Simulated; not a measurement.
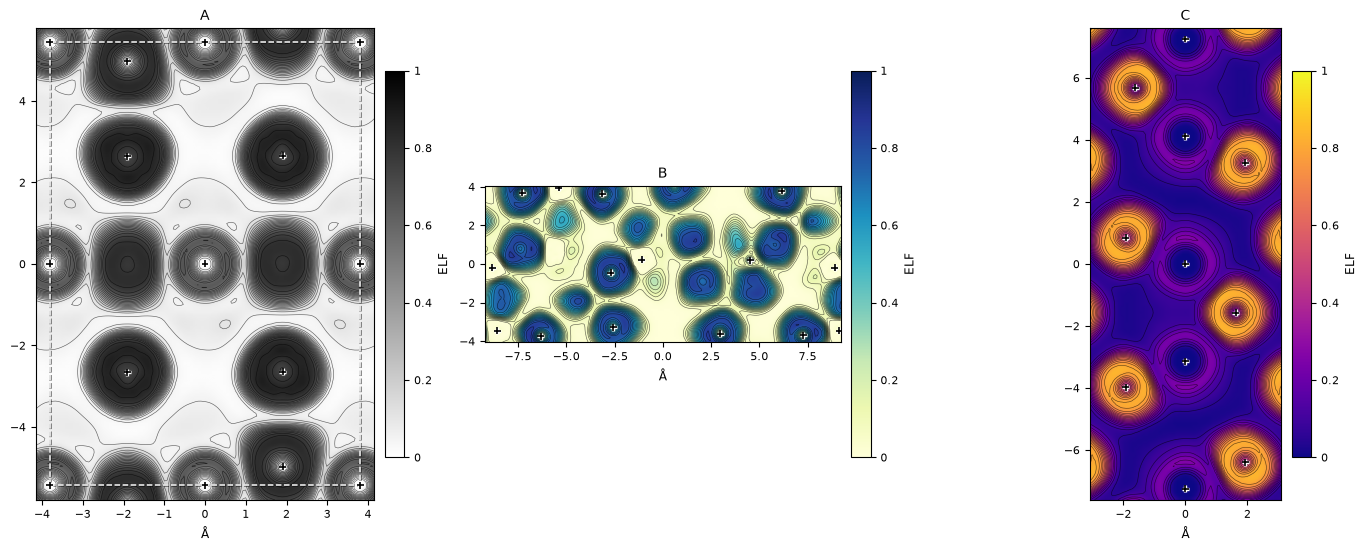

The ELF of 3 systems, each on a plane through atoms (crosses mark nuclei in the plane).

Computed with DFT, PBE, plane-wave PAW, default files, scalar-relativistic.

System 1: CaTiO3, the (011̄) plane of the conventional cell. Space group Cmcm; a cell that goes back to a database of computed crystals (as listed there, or changed since), not necessarily the ambient phase; computed pressure about 3 GPa in this cell; computed without spin polarisation.

System 2: In2O3, the (010) plane of the conventional cell. Space group R-3c; computed pressure about 8 GPa in this cell.

```
In O
1.0
     5.48700    0.00000    0.00000
    -2.74350    4.75188    0.00000
     0.00000    0.00000   14.51000
In O
12 18
Direct
  0.66667 0.33333 0.19124
  0.33333 0.66667 0.52458
  0.00000 0.00000 0.85791
  0.33333 0.66667 0.30876
  0.00000 0.00000 0.64209
  0.66667 0.33333 0.97542
  0.00000 0.00000 0.14209
  0.66667 0.33333 0.47542
  0.33333 0.66667 0.80876
  0.33333 0.66667 0.02458
  0.00000 0.00000 0.35791
  0.66667 0.33333 0.69124
  0.96260 0.33333 0.08333
  0.62926 0.66667 0.41667
  0.29593 0.00000 0.75000
  0.66667 0.62926 0.08333
  0.33333 0.96260 0.41667
  0.00000 0.29593 0.75000
  0.37074 0.03740 0.08333
  0.03740 0.37074 0.41667
  0.70407 0.70407 0.75000
  0.70407 0.00000 0.25000
  0.37074 0.33333 0.58333
  0.03740 0.66667 0.91667
  0.00000 0.70407 0.25000
  0.66667 0.03740 0.58333
  0.33333 0.37074 0.91667
  0.29593 0.29593 0.25000
  0.96260 0.62926 0.58333
  0.62926 0.96260 0.91667
```

System 3: Al10Si2O19, the (111) plane of the conventional cell. Space group Pm; a cell that goes back to a database of computed crystals (as listed there, or changed since), not necessarily the ambient phase.

```cif
data_structure
_symmetry_space_group_name_H-M 'P 1'
_symmetry_Int_Tables_number 1
_cell_length_a 7.4851
_cell_length_b 2.9504
_cell_length_c 16.0498
_cell_angle_alpha 90.000
_cell_angle_beta 90.194
_cell_angle_gamma 90.000
_cell_volume 354.44
loop_
_atom_site_label
_atom_site_type_symbol
_atom_site_fract_x
_atom_site_fract_y
_atom_site_fract_z
_atom_site_occupancy
Al1 Al 0.01068 0.00000 0.99448 1
Al2 Al 0.98629 0.00000 0.50231 1
Al3 Al 0.34876 0.50000 0.08587 1
Al4 Al 0.25367 0.50000 0.63932 1
Al5 Al 0.64860 0.50000 0.92936 1
Al6 Al 0.76922 0.50000 0.34953 1
Al7 Al 0.74714 0.50000 0.11086 1
Al8 Al 0.83939 0.50000 0.66121 1
Al9 Al 0.51929 0.00000 0.76343 1
Al10 Al 0.48157 0.00000 0.24568 1
Si1 Si 0.14613 0.50000 0.81428 1
Si2 Si 0.15466 0.50000 0.34345 1
O1 O 0.59701 0.00000 0.87476 1
O2 O 0.87256 0.00000 0.09326 1
O3 O 0.35840 0.50000 0.79746 1
O4 O 0.66057 0.50000 0.73168 1
O5 O 0.12430 0.50000 0.54969 1
O6 O 0.34037 0.50000 0.29027 1
O7 O 0.87851 0.50000 0.95070 1
O8 O 0.05693 0.50000 0.71921 1
O9 O 0.97200 0.50000 0.29097 1
O10 O 0.16834 0.50000 0.01409 1
O11 O 0.56246 0.50000 0.03285 1
O12 O 0.61527 0.50000 0.20100 1
O13 O 0.87099 0.50000 0.45199 1
O14 O 0.09720 0.00000 0.85866 1
O15 O 0.16350 0.00000 0.40009 1
O16 O 0.37370 0.00000 0.66037 1
O17 O 0.84317 0.00000 0.60338 1
O18 O 0.34008 0.00000 0.14510 1
O19 O 0.64120 0.00000 0.33810 1
```

### Which map belongs to which system?

Panel A is system 1, CaTiO3: the plane holds Ca, Ti and O. Ti–O (1.96 Å): the ELF peaks at about 0.80 in the valence shell of O, 0.6 Å from its nucleus, and is about 0.20 at the midpoint; no shared electron pair shows on this line. Panel B is system 3, Al10Si2O19: the plane holds Al, Si and O. Al–O (1.76 Å): the ELF peaks at about 0.85 in the valence shell of O, 0.7 Å from its nucleus, and is about 0.80 at the midpoint. Panel C is system 2, In2O3: the plane holds In and O. In–O (2.12 Å): the ELF peaks at about 0.80 in the valence shell of O, 0.6 Å from its nucleus, and is about 0.15 at the midpoint: no shared electron pair shows on this line.

Run times: 3 timed runs behind this (inputs of 10 to 31 atoms) took 17 s to 2.7 min of wall time each, on one thread of Arm Neoverse V2. Launch command of the longest: `dft run input.yaml --threads 1 --pin off --max-ram 2560MiB --backend cpu --events-out ev --progress --plain --runs-dir out`. The hosts were shared, so the times are rough. The program was a development build.
